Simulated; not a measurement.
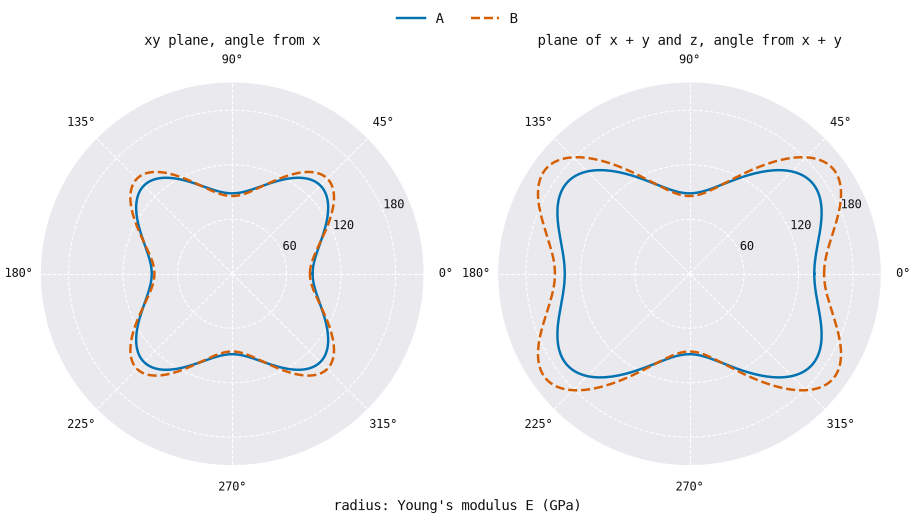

The figure compares two calculations of the directional Young's modulus. The first is for ScPt, space group Pm-3m (No. 221).

Structure:
```xyz
2
Lattice="3.1975 0.0000 0.0000 0.0000 3.1975 0.0000 0.0000 0.0000 3.1975" Properties=species:S:1:pos:R:3 pbc="T T T"
Sc    1.5987    1.5987    1.5987
Pt    0.0000    0.0000    0.0000
```

Computed with an electronic-structure code: elastic stress-strain coefficients at zero temperature from small strains of the given cell, Voigt order xx yy zz yz xz xy, Cartesian axes of the cell vectors; plane waves with PAW datasets, Γ-centred k mesh. Level: PBEsol, no spin polarisation.

- wave cutoff: 420 eV
- k mesh: 14×14×14
- occupations: Fermi–Dirac
- smearing width: 0.15 eV
- ions: relaxed
- strain amplitude: 0.005

In the second, the cell is expanded by 4.0 % in volume, to 17.00 Å³/atom.

> Which of A and B is the second calculation, and what did the change do?

A. The bulk modulus falls from 193.1 to 164.0 GPa (−15 %), the shear modulus falls from 51.3 to 47.8 GPa (−6.8 %), the least Young's modulus over all directions rises from 85.6 to 88.5 GPa (+3.4 %) and the largest falls from 195.9 to 168.2 GPa (−14 %). The shift of the bulk modulus amounts to a pressure derivative K′ = −d ln K/d ln V of 4.16.

For both, limits of the calculation: metal sensitive to the k mesh.

Cost: of two timed runs behind this (PBEsol elastic-constant; inputs of 2 atoms), the shorter took 28 s of wall time and the longer 29 s, on one thread of AMD EPYC 9R45 (Zen 5). Launch command: `dft run input.yaml --threads 1 --pin off --max-ram 3072MiB --backend cpu --events-out ev --progress --plain --runs-dir out`. The hosts were shared, so the times are rough. The program was a development build.
